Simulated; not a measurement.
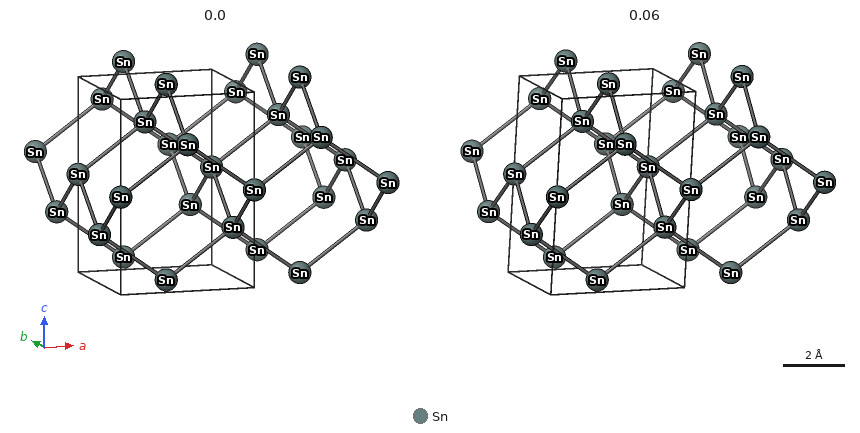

Crystalline Sn (set up in Fd-3m), under shear of c along a (cell held, atoms relaxed), with energies (extrapolated to zero smearing) counted from the relaxed crystal, which is the row at zero; the cubic crystal is set up in a tetragonal cell with a = a(cubic)/√2 and c = a(cubic). The picture shows the first and the last member. The picture is a ball-and-stick view of the cell of the calculation, repeated 2 × 2 × 1 with one cell outlined, seen slightly off an axis.

Computed with an electronic-structure code: DFT PBEsol, scalar-relativistic, plane waves, PAW. (plane-wave cutoff 420 eV; k-point mesh 12 × 12 × 8; occupations gaussian; smearing width 0.1 eV; no spin polarisation; atoms relaxed in a fixed cell; force threshold 0.008 eV/Å)

```json
{"strain": "0.0", "energy (meV/atom)": "0.00", "a (Å)": "4.625", "c (Å)": "6.541"}
{"strain": "0.01", "energy (meV/atom)": "0.30", "a (Å)": "4.625", "c (Å)": "6.541"}
{"strain": "0.02", "energy (meV/atom)": "1.17", "a (Å)": "4.625", "c (Å)": "6.542"}
{"strain": "0.03", "energy (meV/atom)": "?", "a (Å)": "?", "c (Å)": "?"}
{"strain": "0.04", "energy (meV/atom)": "4.65", "a (Å)": "4.625", "c (Å)": "6.546"}
{"strain": "0.06", "energy (meV/atom)": "10.56", "a (Å)": "4.625", "c (Å)": "6.552"}
```

One row is withheld. What does the calculation give there?

Answer. A parabola through three neighbouring rows (0.01, 0.02, 0.04) gives, with Lagrange weights, (−0.3333)(0.30) + (1.0000)(1.17) + (0.3333)(4.65) = 2.62 meV/atom. The calculation gives 2.61 meV/atom (a = 4.625 Å, c = 6.544 Å). The estimate is 0.01 meV/atom too high. From the first member to the last: Sn–Sn 2.832 → 2.860 Å, Sn–Sn 2.832 → 2.810 Å.

The whole series:

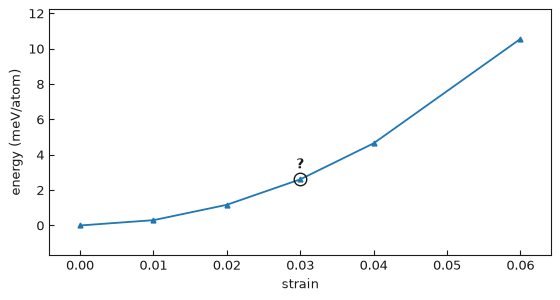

Whether another phase lies lower wasn't checked.

Wall times with 4 atoms in the input, where recorded: PBEsol single point, 36 s; PBEsol relaxation (5 runs), 4 to 5 min each. They ran on one thread of Arm Neoverse V1. Launch command: `dft run input.yaml --threads 1 --pin off --max-ram 2560MiB --backend cpu --events-out ev --progress --plain --runs-dir out`. This isn't a like-for-like benchmark. The hosts were shared, and the program was a development build.
